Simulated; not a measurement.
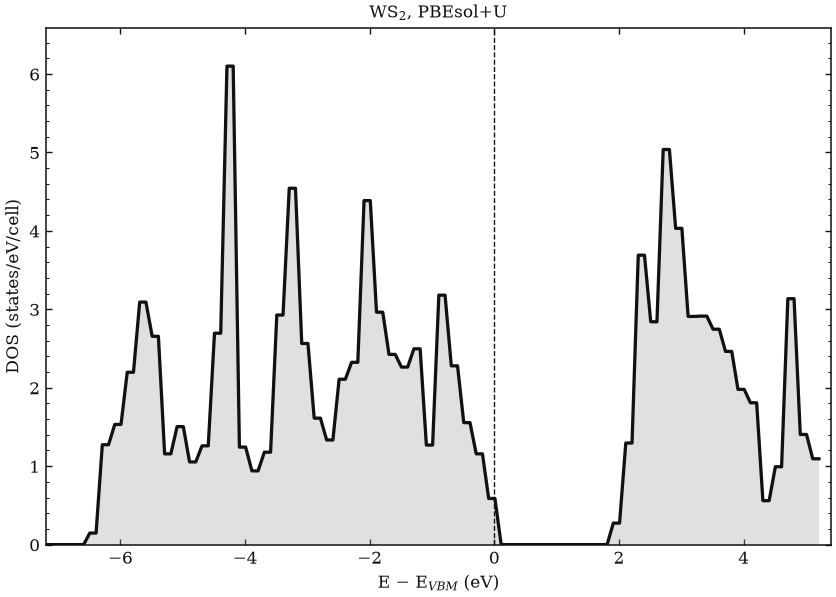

Density of states. Energies are counted from the top of the valence band.

Input of the run:

```yaml
crystal:
  lattice:
    - [3.1835163552, 0.0, 0.0]
    - [-1.5917581776, 2.7570060369, 0.0]
    - [0.0, 0.0, 16.95057789]
  atoms:
    - { symbol: W, position: [0.0, 0.0, 0.0] }
    - { symbol: S, position: [0.3333333333, 0.6666666667, 0.09200051] }
    - { symbol: S, position: [0.3333333333, 0.6666666667, 0.90799949] }
kpoints:
  mp_grid: { grid: [10, 10, 2] }
scf:
  occupations: { method: fermi_dirac, width: 0.05 }
hamiltonian:
  xc: pbesol
  pseudopotentials: { kind: all_electron, lapw: { basis_error: 0.002 } }
  hubbard:
    sites: [{ species: W, l: d, u_eff: 2 }]
    double_counting: fll
    projectors: ortho-atomic
output:
  forces: true
  stress: true
  eigenvalues: true
  dos: { projected: false, de: 0.2, e_range: [-14, 8] }
  hubbard: {}
```

System: a single 1H layer of WS₂, 3 atoms in the cell.

Method: PBEsol, W d U = 2 eV, all-electron LAPW, no spin polarisation, no spin-orbit coupling, 10×10×2 k mesh in the self-consistent step, Fermi-Dirac smearing of 0.05 eV.

Question: Metal or insulator, going by the density of states?

Answer: There is a gap; over the k points computed it is 1.96 eV.

Question: Where is the tallest peak of the filled states in the window?

Answer: Within the window shown, the tallest peak of the filled states lies 4.3 eV under the valence-band top, at about 6.1 states per eV and cell.

The density of states comes from the program's own step for it, whose mesh and broadening can differ from those of the self-consistent step. U is the effective U less J, on atomic orbitals that reach past the spheres. Spin-orbit coupling is left out, which matters for W. The measured monolayer has a direct gap at K; the cell width and spin-orbit coupling decide how near Γ comes to the top.

Time and hardware: the run behind this (3 atoms in its input) took 37 s of wall time on 2 threads of Arm Neoverse V2. The command was `dft run input.yaml --threads 2 --pin off --max-ram 8192MiB --backend cpu --events-out ev --progress --plain --runs-dir out`. The host was shared, so the time is rough. The program was a development build.
